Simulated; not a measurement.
Zn6S5 (charge +1): single-point calculation

The run: single-point calculation of Zn6S5 (defect cell, 11 atoms in the cell, total charge +1). Method and program: DFT, PBE, plane waves, PAW, spin-polarised.

The structure derives from a Materials Project entry.

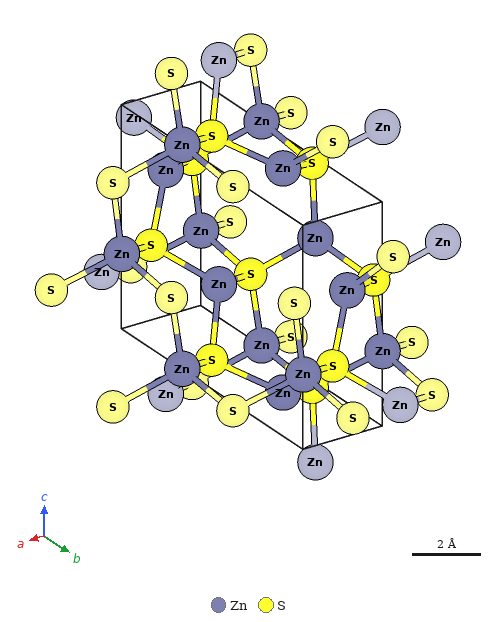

Fig. 1: The structure (ball-and-stick view of the cell of the calculation, seen slightly off an axis; neighbours outside the cell are drawn fainter). An atom can appear more than once, as a periodic image. Near neighbours in the periodic cell (some may lie outside the picture): Zn has 3 S at 2.27 to 2.32 Å; Zn has 4 S at 2.33 to 2.34 Å; S has 4 Zn at 2.27 to 2.34 Å.

### Results in brief

| quantity | value |
| --- | --- |
| outcome | converged |
| electrons treated | 101 |
| free energy | −24436.4203 eV |
| Fermi energy | 6.497 eV |
| gap on the k-point mesh | none (metallic) |
| net moment of the cell | 0.25 μB |
| integrated absolute moment | 0.26 μB |
| largest force (length of the vector) | 0.046 eV/Å |
| hardware | 4 threads of Arm Neoverse V1, 24 GiB of memory available, shared host |
| wall time | 5.1 s (CPU time 19 s) |
| peak memory | 0.65 GiB |

### Remarks

Settings noted for this run: scf.eigensolver.kind set to davidson. The cell is charged and computed with a neutralising background, so its energy and pressure depend on the cell and aren't those of a real crystal. The k-point mesh may be coarse for a cell of this size, so the results may not be converged.

### Input file
```yaml
crystal:
  lattice:
    - [0.0, 0.0, -6.3046430411]
    - [-5.7661004008, -3.3290596185, 0.0]
    - [1.0e-10, 6.6581192371, 0.0]
  atoms:
    - { symbol: Zn, position: [1.0774124843, 0.6666666667, 0.6666666667], spin: 0.25 }
    - { symbol: Zn, position: [0.9937808901, 1.0, 0.3333333333] }
    - { symbol: Zn, position: [0.9937808901, 0.3333333333, 1.0] }
    - { symbol: Zn, position: [0.4853260399, 0.3128582766, 0.3128582766], spin: 0.25 }
    - { symbol: Zn, position: [0.4853260399, 0.6666666667, 1.0204750568], spin: 0.25 }
    - { symbol: Zn, position: [0.4853260399, 1.0204750568, 0.6666666667], spin: 0.25 }
    - { symbol: S, position: [0.6236397339, 1.0, 0.3333333333] }
    - { symbol: S, position: [0.6236397339, 0.3333333333, 1.0] }
    - { symbol: S, position: [0.1188338248, 0.3279015331, 0.3279015331] }
    - { symbol: S, position: [0.1188338248, 0.6666666667, 1.0054318002] }
    - { symbol: S, position: [0.1188338248, 1.0054318002, 0.6666666667] }
  host:
    lattice:
      - [3.8440669338, 0.0, 0.0]
      - [-1.9220334669, 3.3290596186, 0.0]
      - [0.0, 0.0, 6.3046430411]
    atoms:
      - { symbol: Zn, position: [0.3333333333, 0.6666666667, 0.0002666736] }
      - { symbol: Zn, position: [0.6666666667, 0.3333333333, 0.5002666736] }
      - { symbol: S, position: [0.3333333333, 0.6666666667, 0.3747333264] }
      - { symbol: S, position: [0.6666666667, 0.3333333333, 0.8747333264] }
total_charge: 1
basis:
  ecutwfc: 420
  xc_grid: 2
kpoints:
  mp_grid: { grid: [2, 2, 2], shift: [0.0, 0.0, 0.0] }
hamiltonian:
  xc: pbe
scf:
  occupations: { method: gaussian, width: 0.01 }
  eigensolver: { kind: davidson }
output:
  forces: true
  eigenvalues: true
magnetization:
  spin_polarized: true
```

Launch command:
```bash
dft run input.yaml --threads 4 --pin off --max-ram 10240MiB --backend cpu --events-out ev --progress --plain --runs-dir out
```

### The program's output
```
Engine: dft, aarch64-unknown-linux-gnu
Pseudopotentials: kind: paw
Pseudopotential: Zn, paw, valence charge 12, recommended cutoff 420 eV (normal), Zn.paw
Pseudopotential: S, paw, valence charge 6, recommended cutoff 420 eV (normal), S.paw
Functional definition: PBE
  parameter kappa = 0.804
  parameter beta = 0.06672455060314922
  exchange = pbe_x(kappa = kappa, mu = beta*pi^2/3)
  correlation = pbe_c(beta = beta)
Crystal: 11 atoms, lattice volume = 242.044 Å³
Basis set: ecut = 420 eV, 4737 PW (Γ), exchange–correlation on 90×90×90 points (8 copies of the dense FFT grid, shifted against one another)
Bands: 62, of which v1, the nominal top of the filled ones, is band 51 counted from 1 (50 counted from 0)
Symmetry: 6 space group operations
Space group: P31m (ITA 157), of the structure as read, at distance tolerance 6.2e-5 Å
Magnetic group: BNS 157.53 (UNI 1283), of the structure as read, at distance tolerance 6.2e-5 Å
k-points: 4 of 8
Non-local potential: Zn, projectors of the file, l = 0: 2, l = 1: 2, l = 2: 3, l = 3: 1
Non-local potential: S, projectors of the file, l = 0: 2, l = 1: 2, l = 2: 2
PAW form: soft (Blöchl's): semilocal exchange-correlation on the pseudo side does not see the compensation charge
PAW one-centre angular grid: Zn, 590 points (default); XC on 64 Gauss nodes
PAW one-centre angular grid: S, 110 points (default); XC on 64 Gauss nodes
Initial density: superposition of atomic densities (chi_scale 0.1, normalization cell, long waves kept (reshape's long-wave potential 0.06 eV rms))
Starting moments: Σ|m| = 1 μB on 4 of 11 sites
Initial wavefunctions: pseudopotential atomic-orbital guess
Functional: x = pbe(κ = 0.804, μ = 0.2195149727645171), c = pbe(β = 0.06672455060314922)
iter 1 solved again at ethr=6.73e-3 eV; its pass at ethr=1.00e-1 eV (dr2=6.80e0 eV) is discarded
SCF iter   1: F=—  HF=-24438.646800 eV  |F-HF|=—  |Δ(HF+E_count)|=         —  Δρ=4.58e-2 (↑2.53e-2 ↓4.58e-2)  dr2=6.47e0  dr2_m=4.69e-1  M=0.250 μB ∫|m|=0.261 μB  β_m=0.30  ethr=6.73e-3  ⟨swp⟩=3.5  Hψ=2645  notcnv=0
preconditioner: auto → Resta (q_TF=auto, 2.358 Å⁻¹)  ε∞=5.4  [insulator: Δε(μ)=0.049 eV  Ē_g=11.439 eV  σ=0.010 eV  W_gap=0.67  n_scr=58 (ndim 8)  ℏωp=24.0 eV  f_vac=0.057  D(μ)=19.28/eV (n_scr^D=216)  ε∞_Penn≈5.4]
spin=Collinear: Resta preconditioning applied to the charge; magnetization (m = ρ↑ − ρ↓) channel mixes plain (no charge-response kernel on spin).
SCF iter   2: F=—  HF=-24436.958473 eV  |F-HF|=—  |Δ(HF+E_count)|=    1.69e0  Δρ=2.83e-2 (↑1.49e-2 ↓2.83e-2)  dr2=2.61e0  dr2_m=2.32e-1  M=0.250 μB ∫|m|=0.260 μB  β_m=0.30  ethr=6.41e-3  ⟨swp⟩=2.0  Hψ=992  notcnv=0
SCF iter   3: F=—  HF=-24436.442323 eV  |F-HF|=—  |Δ(HF+E_count)|=   5.16e-1  Δρ=1.37e-2 (↑1.37e-2 ↓5.92e-3)  dr2=3.15e-1  dr2_m=1.17e-1  M=0.250 μB ∫|m|=0.259 μB  β_m=0.30  ethr=2.59e-3  ⟨swp⟩=4.6  Hψ=1435  notcnv=0
SCF iter   4: F=—  HF=-24436.894920 eV  |F-HF|=—  |Δ(HF+E_count)|=   4.53e-1  Δρ=1.77e-2 (↑9.85e-3 ↓1.77e-2)  dr2=9.74e-1  dr2_m=5.97e-2  M=0.250 μB ∫|m|=0.258 μB  β_m=0.30  ethr=3.11e-4  ⟨swp⟩=4.8  Hψ=1834  notcnv=0  defer=2
iter 5 solved again at ethr=1.63e-5 eV; its pass at ethr=3.11e-4 eV (dr2=1.65e-2 eV) is discarded
SCF iter   5: F=—  HF=-24436.419356 eV  |F-HF|=—  |Δ(HF+E_count)|=   4.76e-1  Δρ=4.82e-3 (↑4.82e-3 ↓3.07e-3)  dr2=1.66e-2  dr2_m=3.00e-2  M=0.250 μB ∫|m|=0.258 μB  β_m=0.30  ethr=1.63e-5  ⟨swp⟩=3.5  Hψ=2757  notcnv=0  defer=2
SCF iter   6: F=—  HF=-24436.416187 eV  |F-HF|=—  |Δ(HF+E_count)|=   3.17e-3  Δρ=3.34e-3 (↑3.34e-3 ↓2.09e-3)  dr2=5.23e-3  dr2_m=1.53e-2  M=0.250 μB ∫|m|=0.258 μB  β_m=0.30  ethr=1.63e-5  ⟨swp⟩=5.2  Hψ=1593  notcnv=0  defer=2
SCF iter   7: F=—  HF=-24436.416334 eV  |F-HF|=—  |Δ(HF+E_count)|=   1.47e-4  Δρ=2.03e-3 (↑1.83e-3 ↓2.03e-3)  dr2=9.22e-4  dr2_m=7.99e-3  M=0.250 μB ∫|m|=0.258 μB  β_m=0.30  ethr=5.18e-6  ⟨swp⟩=4.1  Hψ=1250  notcnv=0  defer=2
Mixer restart at iter 7: flushing history
spin-set hold released at iteration 7 (site moments contracting): the magnetisation degrees of freedom join the quasi-Newton model from the next iteration; the mixer history was flushed
SCF iter   8: F=—  HF=-24436.417634 eV  |F-HF|=—  |Δ(HF+E_count)|=   1.30e-3  Δρ=1.40e-3 (↑1.32e-3 ↓1.40e-3)  dr2=5.83e-4  dr2_m=3.96e-3  M=0.250 μB ∫|m|=0.259 μB  β_m=0.64  ethr=9.13e-7  ⟨swp⟩=3.4  Hψ=1261  notcnv=0  defer=2
SCF iter   9: F=—  HF=-24436.420400 eV  |F-HF|=—  |Δ(HF+E_count)|=   2.77e-3  Δρ=4.42e-4 (↑2.59e-4 ↓4.42e-4)  dr2=7.25e-4  dr2_m=2.75e-5  M=0.250 μB ∫|m|=0.263 μB  β_m=0.56  ethr=5.78e-7  ⟨swp⟩=5.1  Hψ=1682  notcnv=0  defer=2
SCF iter  10: F=—  HF=-24436.420207 eV  |F-HF|=—  |Δ(HF+E_count)|=   1.93e-4  Δρ=5.42e-5 (↑5.40e-5 ↓5.42e-5)  dr2=5.44e-5  dr2_m=5.14e-7  M=0.250 μB ∫|m|=0.264 μB  β_m=0.67  ethr=5.78e-7  ⟨swp⟩=4.0  Hψ=1485  notcnv=0
SCF iter  11: F=—  HF=-24436.420220 eV  |F-HF|=—  |Δ(HF+E_count)|=   1.28e-5  Δρ=3.06e-5 (↑3.06e-5 ↓2.62e-5)  dr2=1.66e-5  dr2_m=2.04e-7  M=0.250 μB ∫|m|=0.264 μB  β_m=0.84  ethr=5.39e-8  ⟨swp⟩=3.4  Hψ=1122  notcnv=0
SCF iter  12: F=—  HF=-24436.420249 eV  |F-HF|=—  |Δ(HF+E_count)|=   2.92e-5  Δρ=1.59e-5 (↑1.59e-5 ↓1.05e-5)  dr2=1.79e-6  dr2_m=5.26e-8  M=0.250 μB ∫|m|=0.264 μB  β_m=0.92  ethr=1.65e-8  ⟨swp⟩=3.8  Hψ=1204  notcnv=0
SCF iter  13: F=—  HF=-24436.420253 eV  |F-HF|=—  |Δ(HF+E_count)|=   3.36e-6  Δρ=8.27e-6 (↑7.95e-6 ↓8.27e-6)  dr2=4.08e-7  dr2_m=7.29e-10  M=0.250 μB ∫|m|=0.264 μB  β_m=0.76  ethr=1.77e-9  ⟨swp⟩=4.0  Hψ=1383  notcnv=0
SCF iter  14: F=—  HF=-24436.420252 eV  |F-HF|=—  |Δ(HF+E_count)|=   1.26e-7  Δρ=3.18e-6 (↑3.18e-6 ↓2.83e-6)  dr2=7.07e-8  dr2_m=3.81e-10  M=0.250 μB ∫|m|=0.264 μB  β_m=0.72  ethr=4.04e-10  ⟨swp⟩=4.0  Hψ=1485  notcnv=0
SCF iter  15: F=-24436.420252 eV  HF=-24436.420252 eV  |F-HF|=7.10e-9  |Δ(HF+E_count)|=   8.51e-9  Δρ=8.75e-7 (↑8.61e-7 ↓8.75e-7)  dr2=8.29e-9  dr2_m=4.10e-11  M=0.250 μB ∫|m|=0.264 μB  ethr=7.00e-11  ⟨swp⟩=4.0  Hψ=1318  notcnv=0
SCF 1 converged in 15 iterations: F = -24436.420252 eV  dr2 = 8.29e-9
  Residual-converged pass: ⟨swp⟩=2.1  Hψ=675  notcnv=0  max |occ|·‖R‖ = 6.3e-6 eV (tolerance 6.7e-6 eV)  dr2=8.31e-9  dr2_m=4.15e-11  dr2_onsite=2.68e-9  max |Δocc| = 1.2e-31
  greatest PAW one-centre occupation: 0.985 electrons in one spin orbital (limit 2), on the Zn atom at site 0 (counted from 0), in its partial waves of l = 2
```

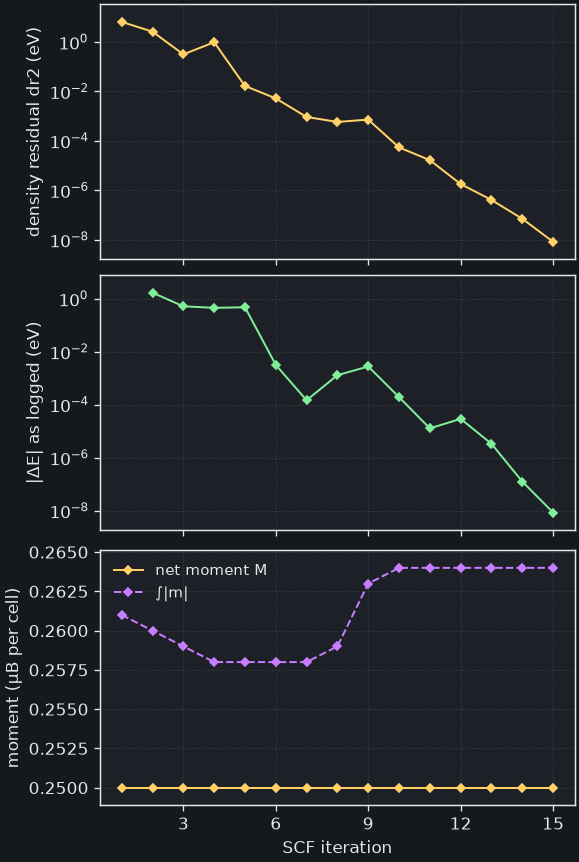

Fig. 2: Convergence of the self-consistent field: density residual dr2, size of the energy change and magnetic moment against the SCF iteration. The residual comes down, with one marked jump up, by a factor of about 3, at step 4. The net moment stays at 0.2 μB per cell.

```
SCF converged after 15 iterations
Magnetization: 0.2500 μB (50.6250 up, 50.3750 down)
Absolute magnetization: 0.2650 μB (∫|ρ↑−ρ↓|, with the PAW one-centre terms)
Spin contamination: 0.0005 ħ² per cell (⟨S²⟩ above its minimum at these occupations)
Per-site moments (μB) at R_I (Å): [(0.00221121401334201, 0.9366250330308), (0.0011725831063509116, 0.9626132441726781), (0.0011725831063510192, 0.9626132441726781), (0.007947316177783607, 0.9540186288965913), (0.007947316177783475, 0.9540186288965912), (0.007947316177783789, 0.9540186288965912), (0.0034985602150168806, 0.9587462710269784), (0.0034985602150170055, 0.9587462710269783), (0.006282622595108836, 0.9366250330308), (0.0062826225951086705, 0.9366250330308), (0.006282622595108812, 0.9366250330308001)]
Free energy (F): -24436.420252 eV
Harris-Foulkes:  -24436.420252 eV  (|F-HF|=7.10e-9)
Internal energy: -24436.419288 eV  (E = F + TS)
E sigma→0 (E₀):  -24436.419770 eV
Entropy (-TS):   -0.000964 eV (-0.088 meV/atom)
Fermi energy:    6.497067 eV
--- Per-component energies (eV) ---
  E_band       = -84.665874
  E_kinetic    = 1308.241351
  E_local      = -12846.995941  (includes V_loc(G=0)·N_el)
  E_nonlocal   = 3825.683447
  E_hartree    = 5385.491071
  E_xc         = -1296.899801
  E_vxc        = -733.422273  (∫ρ·V_xc dr)
  E_paw        = -13970.364160  (= ΣΔE_a)
  E_vpaw       = -2409.149149  (= ΣTr[D̂ρ^β])
  E_aug_tail   = -0.002171  (compensation charges beyond the density's cutoff)
  E_ewald      = -6841.573084
  E_smearing   = -0.000964  (= −TS)
  E_closure    = -0.000000  (closes the sum)
  E_deformation_potential = 10.622281  (in the stress; not in F)
  Σ components = -24436.420252   (vs F -24436.420252, Δ=0.00e0)
--- Forces (eV/Å), atoms counted from 1 ---
  atom   1  Zn    -0.00000000     0.00000000    -0.00576964
  atom   2  Zn     0.00000000    -0.00000000    -0.00534205
  atom   3  Zn    -0.00000000     0.00000000    -0.00534205
  atom   4  Zn     0.00199599    -0.00115239     0.04320677
  atom   5  Zn     0.00000000     0.00230478     0.04320677
  atom   6  Zn    -0.00199599    -0.00115239     0.04320677
  atom   7  S      0.00000000    -0.00000000    -0.02101266
  atom   8  S     -0.00000000     0.00000000    -0.02101266
  atom   9  S      0.03436467    -0.01984045    -0.02372771
  atom  10  S      0.00000000     0.03968091    -0.02372771
  atom  11  S     -0.03436467    -0.01984045    -0.02372771
  max |Σ_I F_I| component: 4.19e-5 eV/Å
--- Band table (eV; the first three rows and the last of 8) ---
  k-point 0 ↑: bands = ["-8.3780", "-7.6077", "-7.4339", "-7.4128", "-7.4128", "-1.6767", "-1.6767", "-1.6194", "-1.6129", "-1.6129", "-1.5277", "-1.4998", "-1.4998", "-1.4605", "-1.4605", "-1.3841", "-1.2757", "-1.2757", "-1.2423", "-1.2423", "-1.2380", "-1.2311", "-1.2029", "-1.1811", "-1.1811", "-1.1592", "-1.1592", "-1.0774", "-1.0774", "-1.0489", "-1.0489", "-0.9286", "-0.8919", "-0.7681", "-0.7681", "-0.4175", "0.4377", "0.4955", "0.6325", "0.6325", "1.5033", "1.5033", "2.2979", "2.5443", "2.5443", "3.0561", "3.0561", "3.9180", "4.2642", "4.2642", "5.2492", "7.4971", "8.4042", "8.4042", "8.8800", "9.4388", "9.4388", "10.1443", "10.5681", "11.1000", "11.1000", "11.8059"]
  k-point 1 ↑: bands = ["-8.0490", "-7.8855", "-7.5810", "-7.4175", "-7.3682", "-1.6991", "-1.6935", "-1.6476", "-1.5844", "-1.5703", "-1.5625", "-1.5476", "-1.5347", "-1.4746", "-1.4467", "-1.3841", "-1.3663", "-1.3363", "-1.3059", "-1.2929", "-1.2472", "-1.2310", "-1.2225", "-1.1850", "-1.1817", "-1.1534", "-1.1510", "-1.1213", "-1.0932", "-1.0812", "-1.0302", "-1.0043", "-0.8729", "-0.8367", "-0.7895", "-0.0455", "0.1467", "0.5236", "0.9369", "1.5162", "1.6769", "1.8590", "2.1905", "2.2228", "2.6536", "2.9554", "3.2029", "3.4874", "3.8433", "3.9408", "6.5722", "7.5034", "7.9640", "8.3506", "8.6154", "9.3967", "9.4466", "10.0447", "10.5229", "10.5960", "10.8462", "10.8834"]
  k-point 2 ↑: bands = ["-8.1198", "-7.9111", "-7.4210", "-7.4014", "-7.4014", "-1.6760", "-1.6760", "-1.6122", "-1.5878", "-1.5854", "-1.5854", "-1.5681", "-1.5681", "-1.4814", "-1.4705", "-1.4218", "-1.4218", "-1.3570", "-1.3570", "-1.2473", "-1.2473", "-1.2355", "-1.2312", "-1.1930", "-1.1930", "-1.1567", "-1.1567", "-1.1081", "-1.1081", "-1.0967", "-1.0458", "-1.0458", "-0.8163", "-0.7556", "-0.7556", "-0.0403", "0.1835", "0.5086", "0.5086", "1.5004", "1.5786", "1.5786", "2.2661", "2.5641", "2.5641", "3.2450", "3.4882", "3.4882", "4.1770", "4.1770", "5.9415", "7.7083", "8.4135", "8.4135", "8.8059", "9.1555", "9.8241", "9.8241", "10.3530", "11.1607", "11.1607", "11.2691"]
  k-point 3 ↓: bands = ["-7.7491", "-7.7393", "-7.7277", "-7.5849", "-7.4750", "-1.7305", "-1.6954", "-1.6326", "-1.6194", "-1.6074", "-1.5876", "-1.5711", "-1.5627", "-1.4786", "-1.4707", "-1.4558", "-1.3936", "-1.3791", "-1.3499", "-1.3129", "-1.2663", "-1.2625", "-1.2390", "-1.1564", "-1.1476", "-1.1355", "-1.1139", "-1.1058", "-1.0974", "-1.0653", "-1.0486", "-1.0171", "-1.0016", "-0.9763", "-0.8733", "-0.0610", "0.3750", "0.7944", "1.1503", "1.3686", "1.6278", "2.8789", "2.9203", "2.9571", "3.0049", "3.0281", "3.0524", "3.1532", "3.1853", "3.2633", "6.5001", "7.9267", "8.1040", "8.2405", "8.9390", "9.2135", "9.4495", "9.7224", "10.2900", "10.3431", "10.4283", "10.5564"]
```

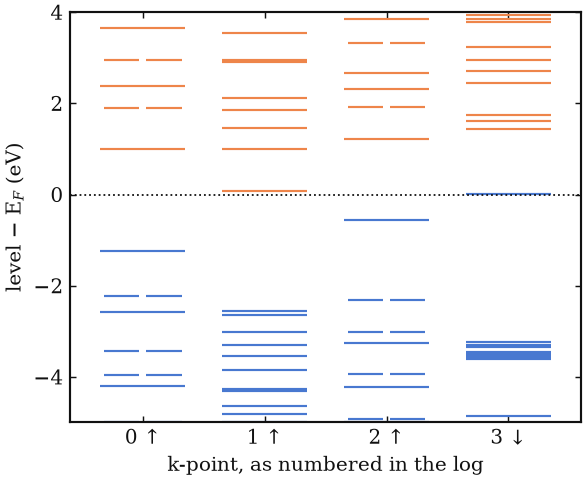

Fig. 3: Kohn–Sham levels near the Fermi level (dotted) at the few k-points that the log prints; levels within 0.02 eV of each other stand side by side. The system is metallic on the full mesh.
